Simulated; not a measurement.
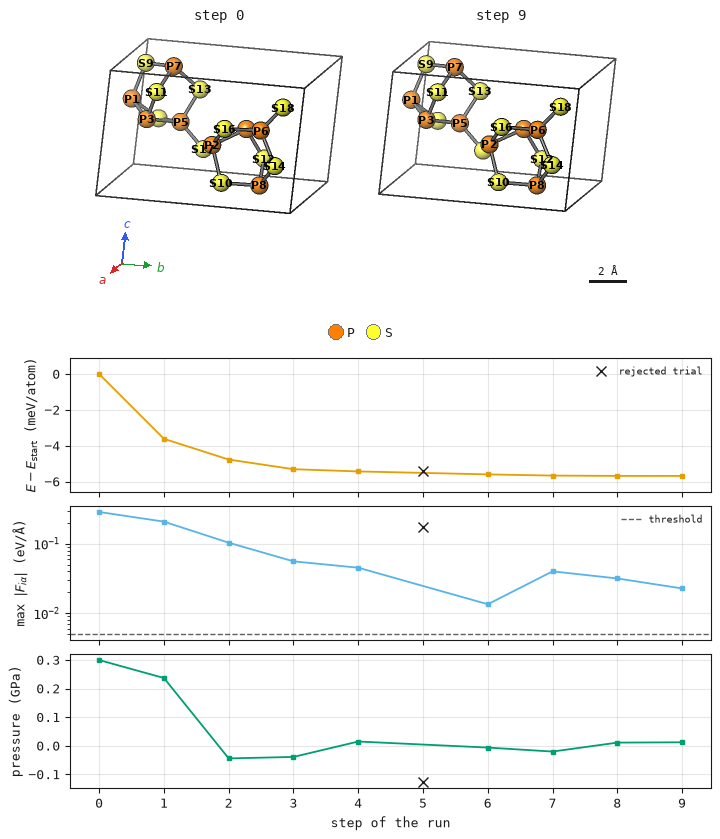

First and last geometry of a relaxation of solid P₄S₅ (set up in P2_1), with the history of the run. The picture is a ball-and-stick view of the cell of the calculation, seen slightly off an axis.

Level of theory: DFT PBEsol, scalar-relativistic, plane waves, PAW. Settings: plane-wave cutoff 420 eV; k-point mesh 6 × 4 × 4; occupations gaussian; smearing width 0.02 eV; no spin polarisation; cell and atoms relaxed; force threshold 0.005 eV/Å; at most 80 steps.

Q: Did the run converge, and what did it change?

A: The run was cut off at its time limit before the relaxation converged, so the last structure is only a point on the way. The largest moves relative to the cell, 0.17 Å, are those of P atoms. Largest moves by element: P 0.17 Å, S 0.14 Å. The drawn cell changes as follows: a 6.554 → 6.372 Å (−2.8 %), b 11.162 → 10.708 Å (−4.1 %), c 6.901 → 6.741 Å (−2.3 %), β 111.7° → 111.0°; the volume changes by −8.4 %. Among the contacts that change: P–S 2.166 → 2.198 Å, P–S 1.933 → 1.961 Å, P–S 2.060 → 2.076 Å, P–S 2.114 → 2.125 Å. Bond angles that change, for instance: S–P–S 109.0° → 106.8°. The space group stays P2_1 (No. 4). Over 8 accepted moves (9 points after the start) the energy falls by 5.7 meV per atom. Largest force component: 0.29 eV/Å at the start, 0.023 eV/Å at the end. Pressure: 0.30 GPa at the start and 0.01 GPa at the end. The line search rejected the trial step at point 5 of the run, counted from 0.

The PBEsol cell relaxation behind this (18 atoms in its input) was stopped at its time limit after 14 min of wall time on 4 threads of Arm Neoverse N1, with a peak memory of 1.9 GiB. Launch command: `dft run input.yaml --threads 4 --pin off --max-ram 9216MiB --backend cpu --events-out ev --progress --plain --runs-dir out`. The host was shared, so the time is rough. The program was a development build.
